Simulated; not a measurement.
Input of the run:

```yaml
crystal:
  lattice:
    - [8.27706003, 0.0, 0.0]
    - [0.0, 4.40433797, 2.4810154021]
    - [0.0, -4.40433797, 2.4810154021]
  atoms:
    - { symbol: Si, position: [0.06267094, 0.65976343, 0.33132652] }
    - { symbol: Si, position: [0.56267094, 0.33132652, 0.65976343] }
    - { symbol: Si, position: [0.43732906, 0.65976343, 0.33132652] }
    - { symbol: Si, position: [0.93732906, 0.33132652, 0.65976343] }
    - { symbol: O, position: [0.95668027, 0.96807212, 0.53467447] }
    - { symbol: O, position: [0.5, 0.39658322, 0.39658322] }
    - { symbol: O, position: [0.04331973, 0.53467447, 0.96807212] }
    - { symbol: O, position: [0.75, 0.42638748, 0.73876801] }
    - { symbol: O, position: [0.45668027, 0.53467447, 0.96807212] }
    - { symbol: O, position: [0.25, 0.73876801, 0.42638748] }
    - { symbol: O, position: [0.54331973, 0.96807212, 0.53467447] }
    - { symbol: O, position: [0.0, 0.39658322, 0.39658322] }
hamiltonian:
  xc: lda
  pseudopotentials: { kind: paw }
kpoints:
  mp_grid: { grid: [4, 6, 6] }
  band_path:
    path:
      - [[0.0, 0.0, 0.0], [0.0, 0.3293300366, 0.3293300366], [0.0, 0.0, 0.5], [0.5, 0.0, 0.5], [0.5, 0.3293300366, 0.3293300366], [0.5, 0.0, 0.0], [0.0, 0.0, 0.0], [0.0, -0.5, 0.5], [0.0, -0.3293300366, 0.6706699634], [0.5, -0.3293300366, 0.6706699634], [0.5, -0.5, 0.5], [0.0, -0.5, 0.5]]
      - [[0.5, 0.0, 0.0], [0.5, -0.5, 0.5]]
    npoints: 10
scf:
  occupations: { method: fermi_dirac, width: 0.05 }
  n_extra_bands: 30
output:
  forces: true
  stress: true
  eigenvalues: true
  fatbands: true
```

System: SiO$_{2}$, space group Ama2 (No. 40), 12 atoms in the primitive cell.

Computed with an electronic-structure code: LDA, built-in PAW, no spin polarisation, no spin-orbit coupling, 4×6×6 k mesh, 420 eV cutoff, Fermi-Dirac smearing of 0.05 eV.

Predict the main features of the band structure and density of states. The path is Γ–X–S–R–A–Z–Γ–Y–X1–A1–T–Y|Z–T.

The material is gapped. The gap along this path is 5.58 eV and direct: both edges lie at Γ. At Y the top valence band lies only 0.07 eV lower. The top valence level at Γ is a single band, not degenerate (spin aside). The next level lies only 0.11 eV lower. The direct gaps are 5.58 eV at Γ, 7.98 eV at S and 8.52 eV at T.

The PAW data sets were made with another functional. LDA, GGA and most meta-GGA functionals understate gaps. The usual form of SiO2 is α-quartz. In reduced coordinates of the cell that was run, X is (0, 0.329, 0.329), S is (0, 0, 0.5), R is (0.5, 0, 0.5), A is (0.5, 0.329, 0.329), Z is (0.5, 0, 0), Y is (0, −0.5, 0.5), X1 is (0, −0.329, 0.671), A1 is (0.5, −0.329, 0.671) and T is (0.5, −0.5, 0.5).

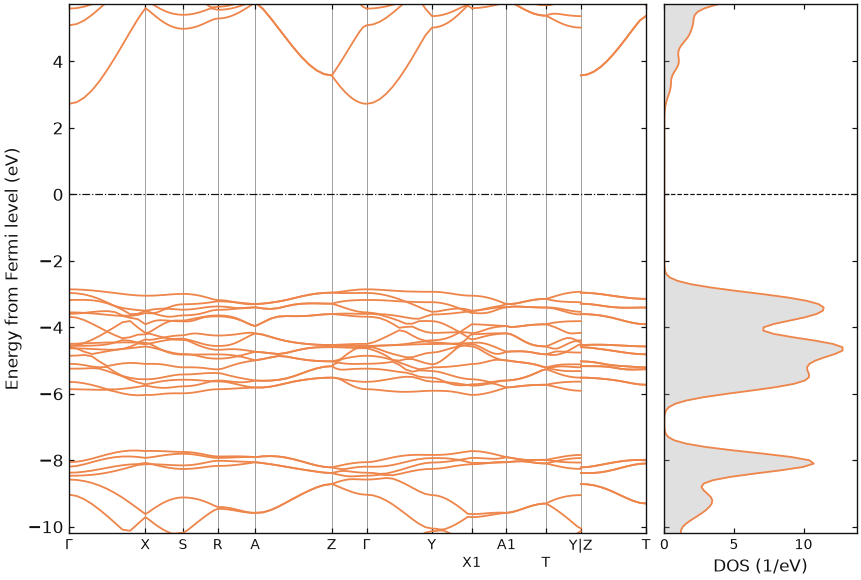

Band structure and density of states. Energies are counted from the Fermi level. The DOS curve is built from the levels of the k mesh with Gaussians 0.55 eV wide, which also blur the band edges; ripples of that width can come from the mesh.

Time and hardware: the LDA band structure behind this (12 atoms in its input) needed 64 s of wall time on 4 threads of Arm Neoverse V1, with a peak memory of 0.95 GiB. Command: `dft run input.yaml --threads 4 --pin off --max-ram 11264MiB --backend cpu --events-out ev --progress --plain --runs-dir out`. The host was shared, and the program was a development build.
